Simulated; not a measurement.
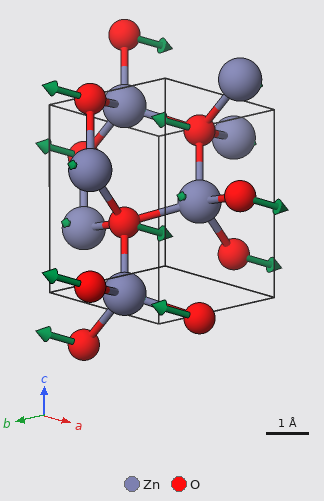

Phonons of a crystal of ZnO relaxed at 11 GPa, at the zone centre. The optical levels lie at 75 (×2), 266, 422, 441 (×2), 476 (×2), 580 cm⁻¹. One mode is drawn. The green arrows give the relative displacements of the atoms. A ball-and-stick model of the cell of the calculation, seen from a free direction.

Level of theory: DFT PBEsol, scalar-relativistic, plane waves, PAW. Set-up: plane-wave cutoff 420 eV; k-point mesh 12 × 12 × 6; occupations fixed; target pressure 11 GPa; no spin polarisation.

Frequencies are those without the non-analytic (LO–TO) term.

> To which level does it belong?

The level at 476 cm⁻¹. This is the E₂ mode (doubly degenerate; one member of the set is drawn), optical level 5 of 6, counted from below, Raman-active by symmetry. All motion is along a; atoms of one kind move against one another, with no net shift of any sublattice; it stretches short O–Zn bonds (1.93 Å); the kinetic energy is shared as O 84 %, Zn 16 %.

Cost: the PBEsol phonon run behind this took 6.2 min on one thread of Intel Xeon Platinum 8259CL (Skylake/Cascade Lake), with a peak memory of 1.6 GiB. The host was shared, and the program was a development build.
